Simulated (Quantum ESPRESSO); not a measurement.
**Run report: HfO2, single-point calculation (part 2 of 2)**

HfO2 (6 atoms in the cell); Kohn-Sham DFT of a periodic cell, PBE, SSSP 1.3 efficiency PBE, no spin polarisation (Quantum ESPRESSO 7.5); cutoff 816.34 eV, 8×8×5 k-mesh, fermi-dirac of 0.05 eV. The structure derives from a Materials Project entry. The volume is scaled by 1.02.

Geometry of the input (Å; fractional positions):
```
3.5816  0.0000  0.0000
0.0000  3.5816  0.0000
0.0000  0.0000  5.2061
Hf 0.0000  0.0000  0.0000
Hf 0.5000  0.5000  0.5000
O  0.0000  0.5000  0.1972
O  0.5000  0.0000  0.3028
O  0.5000  0.0000  0.8028
O  0.0000  0.5000  0.6972
```

Output, continued
```
   -49.0685 -49.0638 -17.9847 -17.9236 -17.8058 -17.7027 -17.6609 -17.6289
    -5.7110  -5.2379  -4.7043  -4.5348   6.8530   7.0664   7.6357   7.8558
     8.2647   8.9017   9.1140   9.5205   9.7905  10.1326  10.6737  10.9643
    16.4124  16.7113  17.0109  17.3070  18.5352  19.1202  20.1793  20.5900
    20.6886

          k = 0.0000 0.3750 0.2752 (  3535 PWs)   bands (ev):

   -49.0671 -49.0653 -18.0181 -17.9783 -17.7338 -17.6825 -17.6511 -17.6387
    -5.6174  -5.4451  -4.6145  -4.5387   7.2281   7.3036   7.6293   7.8397
     8.1914   8.9525   9.1856   9.5548   9.9563  10.0216  10.0411  10.6706
    16.4586  16.7122  16.8376  17.1342  18.6931  18.8127  20.7202  20.8280
    21.1145

          k = 0.0000-0.5000 0.0000 (  3588 PWs)   bands (ev):

   -49.0654 -49.0654 -17.9427 -17.9427 -17.8000 -17.8000 -17.6431 -17.6431
    -5.3537  -5.3537  -4.6837  -4.6837   6.9190   6.9190   8.1384   8.1384
     8.2700   8.2700   9.1476   9.1476   9.8673   9.8673  11.1314  11.1314
    16.3881  16.3881  17.3782  17.3782  18.6670  18.6670  20.2814  20.2814
    20.8590

          k = 0.0000-0.5000 0.1376 (  3544 PWs)   bands (ev):

   -49.0654 -49.0654 -17.9858 -17.9858 -17.7550 -17.7550 -17.6431 -17.6431
    -5.4198  -5.4198  -4.6212  -4.6212   7.0662   7.0662   8.0356   8.0356
     8.2427   8.2427   9.4633   9.4633   9.7299   9.7299  10.8706  10.8706
    16.4400  16.4400  17.2046  17.2046  18.6400  18.6400  20.5578  20.5579
    20.9181

          k = 0.0000-0.5000 0.2752 (  3534 PWs)   bands (ev):

   -49.0654 -49.0654 -18.0321 -18.0321 -17.7055 -17.7055 -17.6430 -17.6430
    -5.5089  -5.5089  -4.5380  -4.5380   7.3526   7.3526   7.7943   7.7943
     8.4548   8.4548   9.4554   9.4554   9.8438   9.8438  10.4215  10.4215
    16.5141  16.5141  16.9261  16.9261  18.6635  18.6635  21.0043  21.0044
    21.0535

          k = 0.1250 0.1250 0.0000 (  3544 PWs)   bands (ev):

   -49.0754 -49.0625 -18.0102 -17.7655 -17.7194 -17.6774 -17.6609 -17.6276
    -6.4118  -5.0341  -4.8106  -4.2865   6.0175   6.7550   6.9662   7.6251
     8.1369   8.8200   9.4669   9.7966  10.4900  10.8451  11.1796  11.2080
    16.3502  16.4224  17.1367  17.3737  18.4078  18.8886  19.6947  20.1409
    21.4153

          k = 0.1250 0.1250 0.1376 (  3533 PWs)   bands (ev):

   -49.0742 -49.0638 -17.9874 -17.7622 -17.7287 -17.7077 -17.6396 -17.6388
    -6.2780  -4.9941  -4.9671  -4.3572   6.3267   6.9627   7.0182   7.8024
     8.0270   8.4222   9.6792   9.9334  10.2391  10.5608  10.8683  11.1659
    16.4842  16.4906  17.1646  17.2225  18.6758  19.3642  19.7199  20.2634
    21.2170

          k = 0.1250 0.1250 0.2752 (  3552 PWs)   bands (ev):

   -49.0710 -49.0670 -17.9238 -17.8351 -17.7155 -17.6868 -17.6636 -17.6454
    -5.9145  -5.4299  -4.7859  -4.5509   7.0616   7.1691   7.3041   7.7885
     7.9690   8.5237   8.9351   9.5231  10.1346  10.1800  10.9309  11.0942
    16.6442  16.7540  16.9788  17.1249  19.1603  19.5994  20.0914  20.5977
    20.8144

          k = 0.1250 0.2500 0.0000 (  3542 PWs)   bands (ev):

   -49.0721 -49.0623 -17.9567 -17.8467 -17.7786 -17.7153 -17.6811 -17.6413
    -6.0545  -4.9716  -4.8291  -4.4337   6.2813   6.9305   7.2370   7.5796
     8.5024   8.7420   8.9631   9.4714  10.3287  10.8059  11.0446  11.2420
    16.6142  16.7888  16.9725  17.2981  18.9294  19.1353  19.4878  20.1696
    20.6171

          k = 0.1250 0.2500 0.1376 (  3537 PWs)   bands (ev):

   -49.0712 -49.0632 -17.9602 -17.8235 -17.8150 -17.7032 -17.6687 -17.6499
    -5.9588  -5.0539  -4.8350  -4.4757   6.5421   7.0743   7.2315   7.6403
     8.3968   8.6459   9.1047   9.6264  10.3398  10.4327  10.7730  11.0634
    16.6328  16.7904  17.0627  17.2047  18.9191  19.3238  19.6358  20.2717
    20.7529

          k = 0.1250 0.2500 0.2752 (  3534 PWs)   bands (ev):

   -49.0687 -49.0657 -17.9482 -17.8850 -17.7660 -17.6950 -17.6730 -17.6546
    -5.6982  -5.3500  -4.7397  -4.5907   7.1082   7.2209   7.2966   7.8130
     8.1047   9.0564   9.2499   9.3146   9.7703  10.0057  10.6524  10.9295
    16.6081  16.8528  16.9748  17.2495  19.0351  19.1677  20.0532  20.5089
    20.8603

          k = 0.1250 0.3750 0.0000 (  3528 PWs)   bands (ev):

   -49.0681 -49.0628 -17.9272 -17.9095 -17.8603 -17.7337 -17.6882 -17.6536
    -5.6155  -5.0272  -4.8109  -4.5855   6.7940   7.0401   7.2682   7.6971
     8.0925   8.9193   9.0860   9.4510   9.9944  10.5702  10.9974  11.2104
    16.6107  16.6888  17.1491  17.2589  18.5749  19.2552  19.9465  20.0183
    20.5133

          k = 0.1250 0.3750 0.1376 (  3545 PWs)   bands (ev):

   -49.0676 -49.0633 -17.9746 -17.9245 -17.8173 -17.7112 -17.6831 -17.6601
    -5.5900  -5.1550  -4.7269  -4.5813   6.9768   7.1046   7.4620   7.5842
     8.1597   8.6147   9.3758   9.5339  10.0828  10.3682  10.6760  10.9677
    16.5811  16.8102  17.0314  17.2111  18.5744  19.1517  19.9578  20.3316
    20.7557

          k = 0.1250 0.3750 0.2752 (  3541 PWs)   bands (ev):

   -49.0663 -49.0646 -18.0037 -17.9683 -17.7567 -17.6882 -17.6860 -17.6651
    -5.5048  -5.3474  -4.6442  -4.5794   7.2280   7.3424   7.4852   7.7474
     8.1776   8.6128   9.5192   9.6313   9.7860  10.0960  10.2756  10.7028
    16.5933  16.8438  16.8690  17.1691  18.6902  18.9243  20.1456  20.6416
    20.9411

          k = 0.1250-0.5000 0.0000 (  3548 PWs)   bands (ev):

   -49.0647 -49.0647 -17.9508 -17.9508 -17.7962 -17.7962 -17.6700 -17.6700
    -5.2479  -5.2479  -4.7206  -4.7206   7.0086   7.0086   7.5767   7.5767
     8.2827   8.2827   9.4652   9.4652  10.1454  10.1454  11.1033  11.1033
    16.5570  16.5570  17.2495  17.2495  18.6950  18.6950  20.2036  20.2037
    20.5638

          k = 0.1250-0.5000 0.1376 (  3542 PWs)   bands (ev):

   -49.0647 -49.0647 -17.9825 -17.9825 -17.7622 -17.7622 -17.6710 -17.6710
    -5.3147  -5.3147  -4.6563  -4.6563   7.1239   7.1239   7.6776   7.6776
     8.1579   8.1579   9.6526   9.6526  10.0403  10.0403  10.8319  10.8319
    16.6039  16.6039  17.1424  17.1424  18.6624  18.6624  20.3553  20.3553
    20.7108

          k = 0.1250-0.5000 0.2752 (  3540 PWs)   bands (ev):

   -49.0647 -49.0647 -18.0195 -18.0195 -17.7196 -17.7196 -17.6744 -17.6744
    -5.4011  -5.4011  -4.5739  -4.5739   7.3570   7.3570   7.7096   7.7096
     8.1798   8.1798   9.8097   9.8097   9.9047   9.9047  10.3802  10.3802
    16.6681  16.6681  16.9731  16.9731  18.6691  18.6691  20.4621  20.4621
    21.1055

          k = 0.2500 0.2500 0.0000 (  3530 PWs)   bands (ev):

   -49.0692 -49.0617 -17.9107 -17.8928 -17.8448 -17.7468 -17.6945 -17.6836
    -5.7119  -4.8670  -4.8480  -4.5764   6.5730   7.0218   7.2057   7.4322
     7.7771   9.2209   9.2346   9.2604  10.3259  10.9434  11.0833  11.2419
    16.8687  16.9144  17.0654  17.1100  18.8830  19.2508  19.3954  20.2986
    20.5170

          k = 0.2500 0.2500 0.1376 (  3533 PWs)   bands (ev):

   -49.0685 -49.0624 -17.9181 -17.8824 -17.8573 -17.7373 -17.6947 -17.6840
    -5.6413  -4.9630  -4.8216  -4.5984   6.7888   7.0148   7.3212   7.5049
     7.8728   9.0983   9.1955   9.3528  10.3759  10.4751  10.9993  11.0255
    16.8358  16.8531  17.1518  17.1726  18.9990  19.1690  19.5128  20.1697
    20.3999

          k = 0.2500 0.2500 0.2752 (  3541 PWs)   bands (ev):

   -49.0666 -49.0643 -17.9219 -17.9046 -17.8216 -17.7650 -17.6864 -17.6752
    -5.4488  -5.1923  -4.7517  -4.6650   7.0474   7.1744   7.3497   7.7904
     8.2347   8.9921   9.0850   9.2999   9.7185  10.3469  10.6767  10.8749
    16.7237  16.7714  17.2756  17.3025  19.1101  19.1271  19.6250  19.9665
    20.7692

          k = 0.2500 0.3750 0.0000 (  3529 PWs)   bands (ev):

   -49.0657 -49.0617 -17.9604 -17.9366 -17.8475 -17.7537 -17.7172 -17.7056
    -5.3025  -4.8757  -4.8407  -4.6987   6.5279   6.9650   7.1982   7.5331
     7.8079   8.8473   9.4725   9.9989  10.2414  10.8732  10.9159  11.1462
    16.8374  16.9038  17.0956  17.1290  18.6316  19.2665  19.4294  19.9111
    20.1952

          k = 0.2500 0.3750 0.1376 (  3533 PWs)   bands (ev):

   -49.0653 -49.0620 -17.9612 -17.9400 -17.8501 -17.7515 -17.7098 -17.7088
    -5.2850  -4.9896  -4.7597  -4.6898   6.6492   7.0622   7.3464   7.6776
     7.7702   8.6559   9.4650  10.0318  10.3140  10.4491  10.8155  10.9935
    16.8048  16.9164  17.1143  17.2271  18.6418  19.1979  19.3671  20.0452
    20.2242

          k = 0.2500 0.3750 0.2752 (  3545 PWs)   bands (ev):

   -49.0643 -49.0631 -17.9676 -17.9446 -17.8319 -17.7786 -17.7030 -17.6964
    -5.2272  -5.1209  -4.7106  -4.6754   6.9387   7.2010   7.4717   7.6692
     8.2709   8.3985   9.3021   9.5907  10.2027  10.4302  10.6110  10.6906
    16.7919  16.8600  17.1714  17.3514  18.6980  19.0875  19.4021  19.8783
    20.7211

          k = 0.2500-0.5000 0.0000 (  3520 PWs)   bands (ev):

   -49.0630 -49.0630 -17.9835 -17.9835 -17.7876 -17.7876 -17.7192 -17.7192
    -4.9990  -4.9990  -4.8006  -4.8006   6.5407   6.5407   7.5711   7.5711
     8.3147   8.3147   9.8331   9.8331  10.5735  10.5735  10.9791  10.9791
    16.8278  16.8278  17.1069  17.1069  18.7632  18.7633  19.7265  19.7265
    20.2630

          k = 0.2500-0.5000 0.1376 (  3524 PWs)   bands (ev):

   -49.0630 -49.0630 -17.9852 -17.9852 -17.7899 -17.7899 -17.7154 -17.7154
    -5.0678  -5.0678  -4.7318  -4.7318   6.6759   6.6759   7.7305   7.7305
     8.1198   8.1198   9.9140   9.9140  10.4246  10.4246  10.8004  10.8004
    16.8683  16.8683  17.1279  17.1279  18.7040  18.7040  19.7071  19.7071
    20.4913

          k = 0.2500-0.5000 0.2752 (  3538 PWs)   bands (ev):

   -49.0630 -49.0630 -17.9880 -17.9880 -17.7926 -17.7926 -17.7101 -17.7101
    -5.1403  -5.1403  -4.6592  -4.6592   7.0156   7.0156   7.6499   7.6499
     8.1408   8.1408   9.8154   9.8154  10.2137  10.2137  10.6028  10.6028
    16.9274  16.9274  17.1480  17.1480  18.6597  18.6597  19.6998  19.6998
    20.8163

          k = 0.3750 0.3750 0.0000 (  3524 PWs)   bands (ev):

   -49.0630 -49.0608 -18.0133 -18.0005 -17.8112 -17.7717 -17.7365 -17.7309
    -4.9434  -4.9294  -4.8490  -4.6680   6.0090   6.2618   7.7736   7.9169
     8.0519   8.6914   9.7750  10.3858  10.4748  10.6616  10.8929  10.9608
    16.7450  17.0476  17.1386  17.2977  18.4847  19.1431  19.1977  19.3914
    19.9581

          k = 0.3750 0.3750 0.1376 (  3531 PWs)   bands (ev):

   -49.0628 -49.0610 -17.9923 -17.9848 -17.8446 -17.7852 -17.7315 -17.7282
    -4.9432  -4.9332  -4.8287  -4.6834   6.1893   6.4295   7.8162   7.8407
     8.0967   8.5821   9.6141  10.3558  10.3863  10.4034  10.7505  11.0772
    16.8090  17.0771  17.2038  17.3399  18.5535  18.9976  19.1411  19.3161
    20.1944

          k = 0.3750 0.3750 0.2752 (  3526 PWs)   bands (ev):

   -49.0623 -49.0616 -17.9530 -17.9251 -17.9006 -17.8469 -17.7228 -17.7220
    -4.9421  -4.9389  -4.7802  -4.7251   6.6676   6.8791   7.3222   7.5095
     8.5741   8.8200   9.1586   9.5550  10.3507  10.3509  10.8719  10.9939
    16.9241  17.0354  17.3547  17.4078  18.7081  18.8585  19.0645  19.1616
    20.5432

          k = 0.3750-0.5000 0.0000 (  3518 PWs)   bands (ev):

   -49.0612 -49.0612 -18.0357 -18.0357 -17.7819 -17.7819 -17.7433 -17.7433
    -4.9258  -4.9258  -4.7002  -4.7002   5.9037   5.9037   8.1130   8.1130
     8.3973   8.3973  10.1043  10.1043  10.6857  10.6857  10.7772  10.7772
    16.8995  16.8995  17.2683  17.2683  18.6834  18.6834  19.0953  19.0953
    20.2435

          k = 0.3750-0.5000 0.1376 (  3526 PWs)   bands (ev):

   -49.0612 -49.0612 -18.0147 -18.0147 -17.8099 -17.8099 -17.7380 -17.7380
    -4.9130  -4.9130  -4.7107  -4.7107   6.0962   6.0962   8.0155   8.0155
     8.3746   8.3746  10.0222  10.0222  10.3608  10.3608  10.9596  10.9596
    16.9891  16.9891  17.3005  17.3005  18.6597  18.6597  19.0355  19.0355
    20.3616

          k = 0.3750-0.5000 0.2752 (  3530 PWs)   bands (ev):

   -49.0612 -49.0612 -17.9628 -17.9628 -17.8679 -17.8679 -17.7346 -17.7346
    -4.8884  -4.8884  -4.7315  -4.7315   6.6273   6.6273   7.3697   7.3697
     8.7557   8.7557   9.6411   9.6411  10.1346  10.1346  11.0614  11.0614
    17.1219  17.1219  17.3526  17.3526  18.6257  18.6257  18.9687  18.9687
    20.5287

          k =-0.5000-0.5000 0.0000 (  3488 PWs)   bands (ev):

   -49.0605 -49.0605 -18.0619 -18.0619 -17.7813 -17.7813 -17.7462 -17.7462
    -4.9571  -4.9571  -4.5952  -4.5952   5.6651   5.6651   8.3975   8.3975
     8.4795   8.4795  10.2343  10.2343  10.5002  10.5002  10.7487  10.7487
    17.0015  17.0015  17.3735  17.3735  18.4412  18.4412  18.8892  18.8892
    20.2845

          k =-0.5000-0.5000 0.1376 (  3540 PWs)   bands (ev):

   -49.0605 -49.0605 -18.0360 -18.0360 -17.8090 -17.8090 -17.7467 -17.7467
    -4.9210  -4.9210  -4.6282  -4.6282   5.8744   5.8744   8.0720   8.0720
     8.6439   8.6439  10.0213  10.0213  10.2711  10.2711  11.0005  11.0005
    17.0814  17.0814  17.4188  17.4188  18.4599  18.4599  18.8136  18.8136
    20.3402

          k =-0.5000-0.5000 0.2752 (  3520 PWs)   bands (ev):

   -49.0605 -49.0605 -17.9672 -17.9672 -17.8806 -17.8806 -17.7475 -17.7475
    -4.8280  -4.8280  -4.7162  -4.7162   6.4613   6.4613   7.2886   7.2886
     9.0980   9.0980   9.7151   9.7151   9.8870   9.8870  11.2083  11.2083
    17.1924  17.1924  17.5091  17.5091  18.5283  18.5283  18.6584  18.6584
    20.4300

     the Fermi energy is    13.4717 ev

!    total energy              =    -393.26890157 Ry
     estimated scf accuracy    <          1.7E-10 Ry
     smearing contrib. (-TS)   =       0.00000000 Ry
     internal energy E=F+TS    =    -393.26890157 Ry

     The total energy is F=E-TS. E is the sum of the following terms:
     one-electron contribution =     -57.23917444 Ry
     hartree contribution      =      57.27580550 Ry
     xc contribution           =     -87.25374793 Ry
     ewald contribution        =    -268.01120030 Ry
     one-center paw contrib.   =     -38.04058440 Ry

     convergence has been achieved in  12 iterations

     Computing stress (Cartesian axis) and pressure

          total   stress  (Ry/bohr**3)                   (kbar)     P=       26.69
   0.00018195   0.00000000   0.00000000           26.77        0.00        0.00
   0.00000000   0.00018195   0.00000000            0.00       26.77        0.00
   0.00000000   0.00000000   0.00018049            0.00        0.00       26.55

=------------------------------------------------------------------------------=
   JOB DONE.
=------------------------------------------------------------------------------=
```

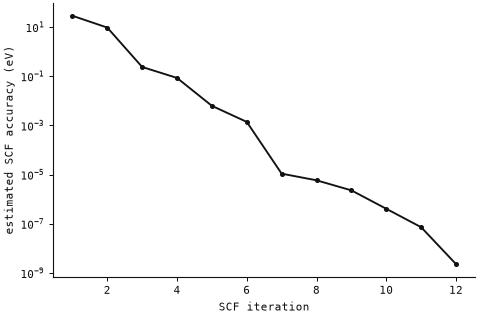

Fig. 1: Convergence of the self-consistent field: estimated SCF accuracy against the iteration. The field takes 12 iterations in all.

Results in brief

```csv
quantity,value
outcome,converged
space group (tolerance 0.01 Å),P4₂/nmc (137)
electrons treated,48
free energy,−5350.6960 eV
Fermi energy,13.472 eV
gap on the k-point mesh,4.71 eV
pressure,2.67 GPa
wall time,30 s (CPU time 59 s)
peak memory,0.34 GiB
```

Spin–orbit coupling is left out, which matters for Hf.

Hardware used: 2 MPI ranks of Intel Xeon 6975P-C (Granite Rapids). The host was shared with other jobs.
